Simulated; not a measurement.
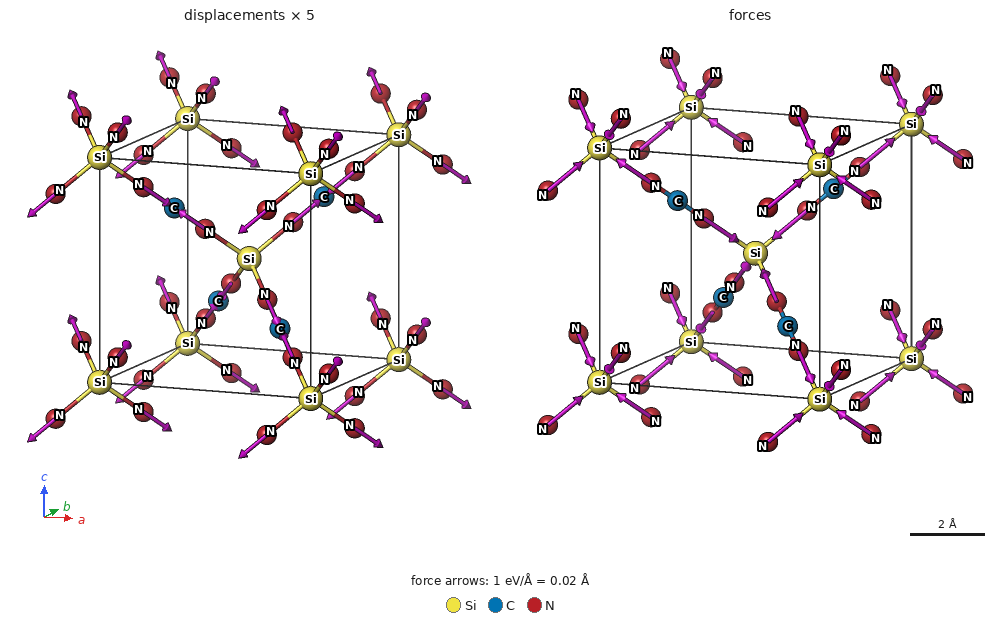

Left: crystalline SiC2N4 (set up in Pn-3m) in its unrelaxed database cell, with purple arrows for the displacements applied to it (without the part that the change of the cell carries along). Right: the displaced structure with the computed forces. Besides, all lengths are scaled by +4.2 % (volume +13.3 %). The picture is a ball-and-stick view of the cell of the calculation, seen slightly off an axis.

Theory: DFT PBE, scalar-relativistic, plane waves, PAW. Set-up: plane-wave cutoff 420 eV; k-point mesh 4 × 4 × 4; occupations gaussian; smearing width 0.02 eV; no spin polarisation.

Where do the forces point?

The N atoms are displaced by 0.21 Å relative to the cell. No relaxation follows. The energy rises by 3141 meV per atom. The pressure goes from 43.2 to 79.4 GPa. The largest forces, 64 eV/Å, act on 8 N atoms of the calculation's cell. The forces point straight back along the displacements (cosine −1.00). Near-neighbour distances before and after: N–Si 1.576 → 1.849 Å, C–N 1.104 → 0.944 Å. The space group stays Pn-3m (No. 224).

Time and hardware: of two timed runs behind this (PBE single point; inputs of 14 atoms), the shorter took 2.3 s of wall time and the longer 2.9 s, on 2 threads (processor not recorded). Launch command: `dft run input.yaml --threads 2 --pin off --max-ram 2662MiB --backend cpu --events-out ev --progress --plain --runs-dir out`. The program was a development build.
